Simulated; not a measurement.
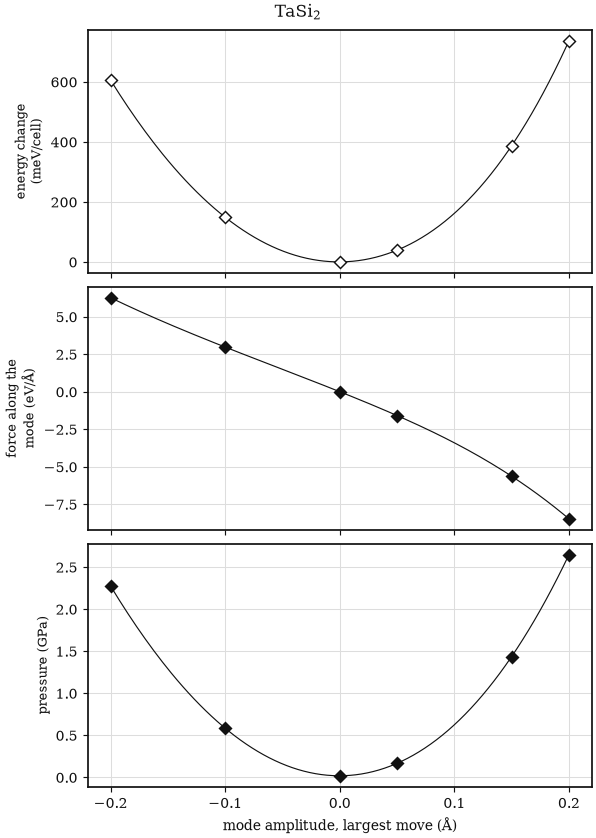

Figure. Energy change, force along the mode and pressure against mode amplitude for TaSi₂, space group P6_222 (No. 180).

The energy rises on both sides of the starting structure, which is therefore the lowest of these points. The energy change is 605.3 meV/cell at mode amplitude −0.20 Å and 736.6 meV/cell at 0.20 Å; the lowest computed point is at mode amplitude 0.00 Å (0.0 meV/cell). The force along the mode falls from 6.3 eV/Å at mode amplitude −0.20 Å to −8.5 eV/Å at 0.20 Å, and changes sign near 0.00 Å. The pressure goes from 2.273 GPa at mode amplitude −0.20 Å to 2.647 GPa at 0.20 Å, not monotonically, with a low of 0.018 GPa at 0.00 Å.

Method: a normal mode of the cell frozen into a crystal at growing amplitude, by plane-wave density functional theory with PAW datasets, free energies less that of the undisturbed cell, pressure positive in compression; scalar-relativistic. Level: PBE, no spin polarisation.

wave cutoff 420 eV; k mesh 12×12×6; occupations Gaussian; smearing width 0.15 eV; k shift (0, 0, 0) (mesh steps); start relaxed.

Starting cell:
```
CELL_PARAMETERS angstrom
4.80571 0.00000 0.00000
-2.40285 4.16186 0.00000
0.00000 0.00000 6.59735
ATOMIC_POSITIONS crystal
Ta 0.50000 0.00000 0.50000
Ta 0.50000 0.50000 0.83333
Ta 0.00000 0.50000 0.16667
Si 0.15892 0.31784 0.50000
Si 0.84108 0.15892 0.83333
Si 0.68216 0.84108 0.16667
Si 0.84108 0.68216 0.50000
Si 0.15892 0.84108 0.83333
Si 0.31784 0.15892 0.16667
```

Displacement pattern for amplitude 1 (x, y, z for each atom, in the order of the cell):
```
atom      x      y      z
 Ta1   0.00   0.00   0.14
 Ta2   0.00   0.00  -0.11
 Ta3   0.00   0.00  -0.03
 Si4  -0.05   0.30   0.24
 Si5  -0.58   0.38  -0.18
 Si6   0.86   0.51  -0.05
 Si7   0.05  -0.30   0.24
 Si8   0.58  -0.38  -0.18
 Si9  -0.86  -0.51  -0.05
```

Time and hardware: 6 of the runs behind this (PBE single point; inputs of 9 atoms) needed 39 s to 2 min of wall time each (median 1.9 min), on 2 threads of Intel Xeon at 2.5 GHz (Skylake/Cascade Lake). Launch command: `dft run input.yaml --threads 2 --pin off --max-ram 5120MiB --backend cpu --events-out ev --progress --plain --runs-dir out`. The hosts were shared with other jobs. The program was a development build.
